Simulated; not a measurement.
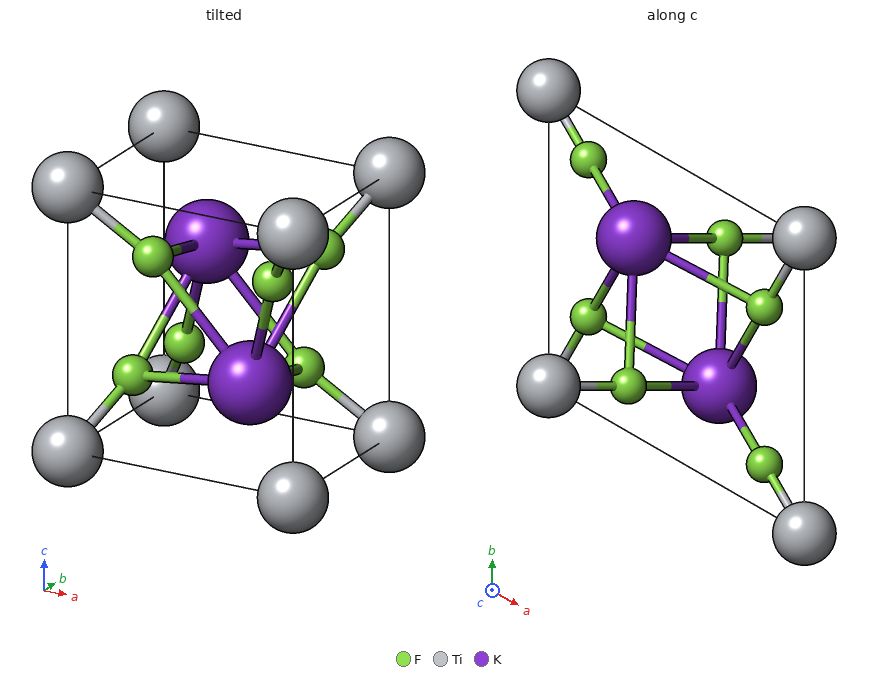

Crystal structure, ball-and-stick style, seen slightly off an axis and along the c axis. The wireframe shows the conventional unit cell. Cell: a = 5.80 Å, b = 5.80 Å, c = 4.72 Å, α = 90.00°, β = 90.00°, γ = 120.00°.

Shown is a structure as deposited in the Crystallography Open Database, scaled to 104.3 % of the listed volume, as it stood before any relaxation. The program was used for an electronic-structure calculation on it.

Q: State composition, symmetry and coordination.

A: The formula is K2TiF6. It takes space group P-3m1 (No. 164) on a primitive hexagonal lattice. Cell content 2 K, 1 Ti, 6 F; Z = 1. The F atoms are each bonded to four K and one Ti in a distorted square pyramidal arrangement (about 2.8 to 3.1 Å to K, 1.9 Å to Ti). Each Ti has six F in an octahedral arrangement at about 1.9 Å. K is linked to twelve F in a distorted anticuboctahedral arrangement at about 2.8 to 3.1 Å. With all bonds counted the structure is a three-dimensional framework. Leaving out the bonds to K, what remains is separate TiF6 groups.

The calculation used an electronic-structure code, DFT, PAW plane waves, PBE, with plane waves to 420 eV, k-grid 5×5×6, Fermi-Dirac smearing of 0.1 eV, no spin polarisation.

Q: What is the electronic character?

A: An insulator at this level, with a gap of 4.30 eV on the k-mesh.

Q: Predict the Bader charges.

A: K +0.90 e; Ti +2.42 e; F -0.70 e.

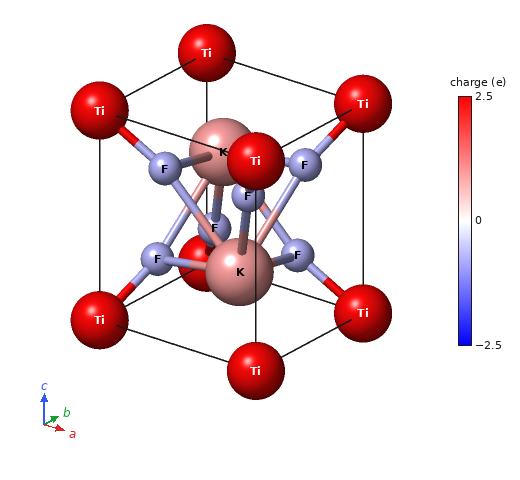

The atoms coloured by those charges. The run's cell of 9 atoms is drawn.

Q: Is the structure relaxed at this level of theory?

A: No. The largest force is 1.24 eV/Å, on F. The pressure is -3.5 GPa, so the cell would contract. The stress isn't hydrostatic: its largest component is 5.5 GPa in size.

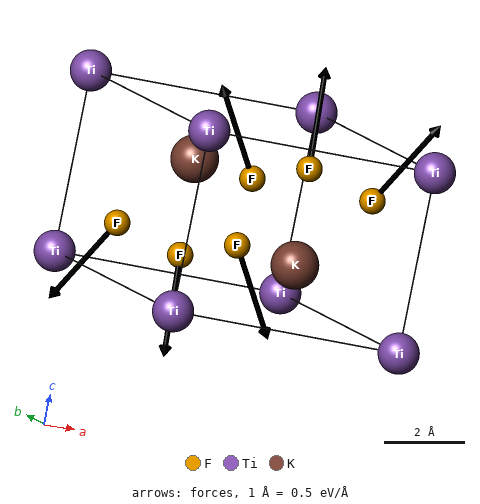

The forces as arrows. The run's cell of 9 atoms is drawn.

The run behind this (9 atoms in its input) needed 69 s of wall time on one thread (processor not recorded). The program was a development build.
